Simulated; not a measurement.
System: EuNbO3, space group I4/mcm, 10 atoms in the cell, EuNbO3 type.

```cif
data_structure
_symmetry_space_group_name_H-M 'P 1'
_symmetry_Int_Tables_number 1
_cell_length_a 5.6901
_cell_length_b 5.6901
_cell_length_c 5.6901
_cell_angle_alpha 120.037
_cell_angle_beta 120.037
_cell_angle_gamma 89.937
_cell_volume 130.19
loop_
_atom_site_label
_atom_site_type_symbol
_atom_site_fract_x
_atom_site_fract_y
_atom_site_fract_z
_atom_site_occupancy
Eu1 Eu 0.75000 0.25000 0.50000 1
Eu2 Eu 0.25000 0.75000 0.50000 1
Nb1 Nb 0.00000 0.00000 0.00000 1
Nb2 Nb 0.50000 0.50000 0.00000 1
O1 O 0.73500 0.23500 0.97000 1
O2 O 0.23500 0.26500 0.50000 1
O3 O 0.26500 0.76500 0.03000 1
O4 O 0.76500 0.73500 0.50000 1
O5 O 0.25000 0.25000 0.00000 1
O6 O 0.75000 0.75000 0.00000 1
```

Level of theory: DFT PBE+U, scalar-relativistic, plane waves, PAW, Ueff = 7 eV on Eu atom 1 f; Ueff = 7 eV on Eu atom 2 f; Ueff = 7 eV on Nb atom 3 d; Ueff = 7 eV on Nb atom 4 d, spin-polarised, 5×5×5 k mesh, 420 eV cutoff, Gaussian smearing of 0.05 eV.

How will the Eu f shell be filled?

Counting eigenvalues over 0.6 as filled, Eu (atom A) has 7 filled f states (f⁷), 7 up and 0 down; the eigenvalues sum to 7.0; Eu (atom B) has 7 filled f states (f⁷), 0 up and 7 down; the eigenvalues sum to 7.0; Nb (atom C) has 1 filled d state (d¹), 1 up and 0 down; the eigenvalues sum to 3.1; Nb (atom D) has 1 filled d state (d¹), 0 up and 1 down; the eigenvalues sum to 3.1. The small eigenvalues come from mixing with neighbours' orbitals.

Start of the run: random orbitals: harmonics, high filling. Such runs often end in metastable states, so this need not be the lowest one. The atoms aren't at rest in this cell (largest force 1.3 eV/Å), so the relaxed material can differ. The shell occupations typed at the start changed during the run. The occupations of the open shells lower the symmetry of the state. The cell is at 13 GPa in this functional. Spin-orbit coupling is left out, which matters for Eu.

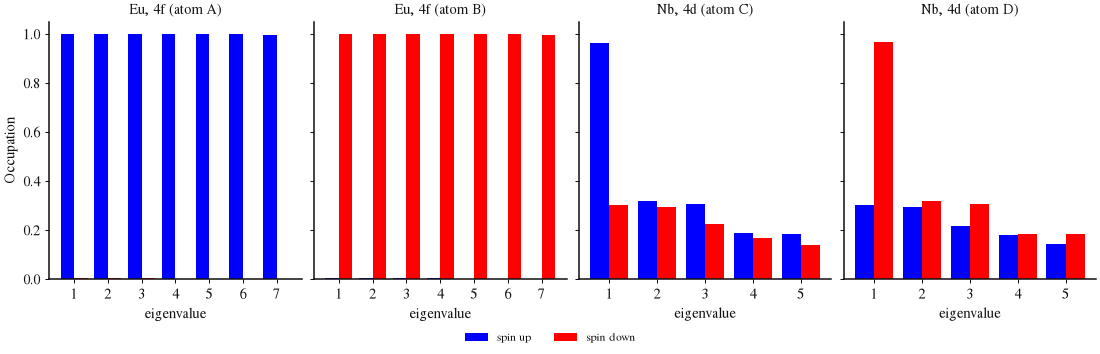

Eigenvalues of the local occupation matrix of the f shell, one panel for each unlike atom (Löwdin-orthogonalised atomic projectors).

The run behind this (10 atoms in its input) took 87 s (wall time) on 8 threads of Arm Neoverse V1, with a peak memory of 1.1 GiB. Command: `dft run input.yaml --threads 8 --pin off --max-ram 12288MiB --backend cpu --events-out ev --progress --plain --runs-dir out`. The host was shared, so the time is rough. The program was a development build.
